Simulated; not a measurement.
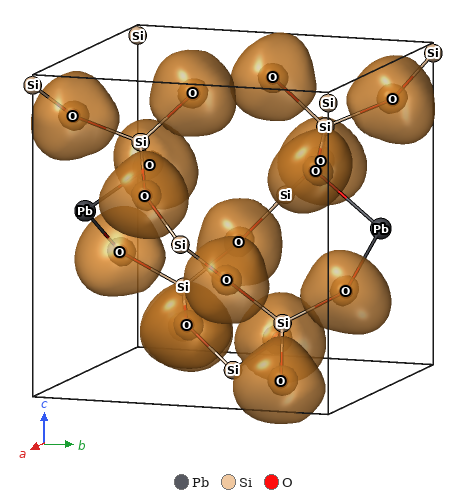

*Si7PbO16 (cell with a defect). Isosurface of the electron localisation function at 0.65 (orange), seen slightly off an axis. Core shells and regions of very low density are left out. Sticks mark near contacts.*

Method: DFT PBEsol, scalar-relativistic, plane waves, PAW.

### Identify the bonds, lone pairs and shells in this picture.

The surface consists of 16 regions on O in which the atom's valence shell and bonds are merged, counted in one cell of 24 atoms. Regions shared between cells count once.

Values along some short contacts:
Si–O (1.61 Å): the ELF peaks at about 0.85 between the atoms, as expected for a polar covalent bond. Pb–O (2.04 Å): the ELF peaks at about 0.75 in the valence shell of O, 0.6 Å from its nucleus, and drops to about 0.25 between the two atoms.

### Metal or insulator at this level of theory?

It is gapped, with a Kohn–Sham gap of 3.0 eV at the computed k-points (the band edges may lie off the mesh, which would make the gap smaller).

The PBEsol relaxation behind this (24 atoms in its input) took 11 s of wall time on 8 threads of Arm Neoverse V2, with a peak memory of 0.53 GiB. The command was `dft run input.yaml --threads 8 --pin off --max-ram 16384MiB --backend cpu --events-out ev --progress --plain --runs-dir out`. The host was shared, and the program was a development build.
